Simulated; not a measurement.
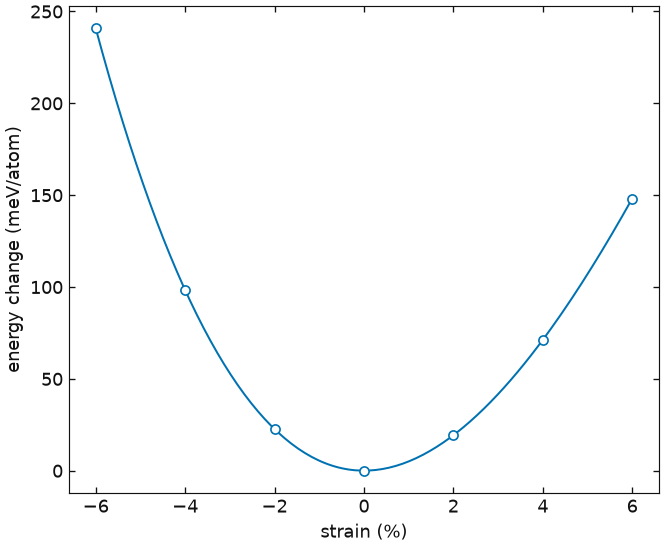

The plot gives the computed energy change against strain.

How it was computed, with an electronic-structure code: energy, stress and cell of a relaxed crystal along a series of strains, atoms and what the cell freedom names relaxed within the symmetry; stress is positive in compression; plane waves with PAW datasets, Γ-centred k mesh; energies extrapolated to zero smearing. Level: r2SCAN, no spin polarisation.

Q: For which of these solids was it computed?
A. TiC, Fm-3m (No. 225), 10.1 Å³/atom, strain kind clamped c
B. Ge, Fd-3m (No. 227), 22.8 Å³/atom, strain kind shear ca
C. Cu, P6_3/mmc (No. 194), 11.5 Å³/atom, strain kind isotropic

A: C, Cu: energy change from 0 meV/atom to 241 meV/atom. The others give: TiC, energy change from 0.00 meV/atom to 75.03 meV/atom; Ge, energy change from 0.00 meV/atom to 65.69 meV/atom.

For Cu, limits of the calculation: given cell holds a small stress on this mesh.

For Ge, limits of the calculation: a crossing between the sampled k points may be missed; narrow smearing for a metal.

Wall times: r2SCAN single point (15 runs, 2 to 4 atoms), 19 to 63 s each; r2SCAN relaxation (5 runs, 4 atoms), 2.8 to 3.1 min each. They ran on one thread of various AMD EPYC, Arm Neoverse and Intel Xeon processors. This isn't a like-for-like benchmark. The hosts were shared with other jobs. The program was a development build.
